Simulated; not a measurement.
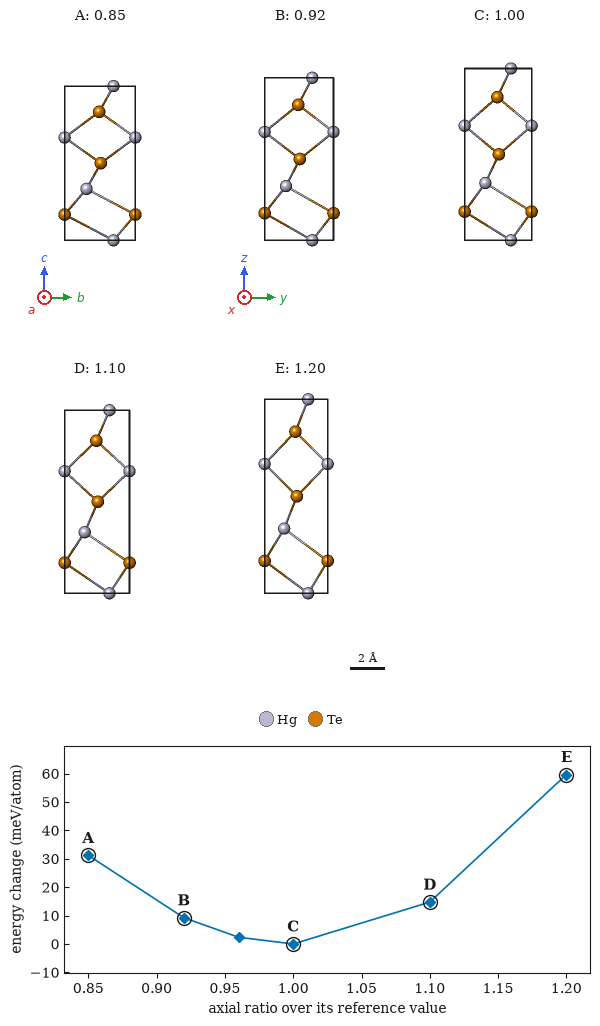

Solid HgTe (P3_221): the ratio of the cell's length along z to its lengths across, counted as 1 for the reference, is changed at fixed volume (a c/a path), with the atoms kept at their fractional coordinates. x, y and z are the Cartesian axes of the input. The lettered frames are marked on the plot. The picture is a ball-and-stick view of the cell of the calculation, seen along the a axis.

Method: DFT r2SCAN, scalar-relativistic, plane waves, PAW. (plane-wave cutoff 500 eV; k-point mesh 6 × 6 × 4; occupations gaussian; smearing width 0.05 eV; no spin polarisation). Energies (free energies at the smearing named) are counted from the relaxed crystal.

### Read off the main features of the energy profile.

The lowest computed point lies at the relative ratio 1.00 (0.0 meV/atom). The end points stand at 31.2 meV/atom (0.85) and 59.7 meV/atom (1.20). The distortion keeps the space group P3_221. At the relative ratio 1.20 the cell of the drawing goes a 4.675 → 4.400 Å, b 4.675 → 4.400 Å, c 10.382 → 11.724 Å.

Cost: 6 of the runs behind this (r2SCAN single point; inputs of 6 atoms) took 68 to 80 s of wall time each (median 76 s), on one thread of Intel Xeon at 2.5 GHz (Skylake/Cascade Lake). The hosts were shared, so the times are rough. The program was a development build.
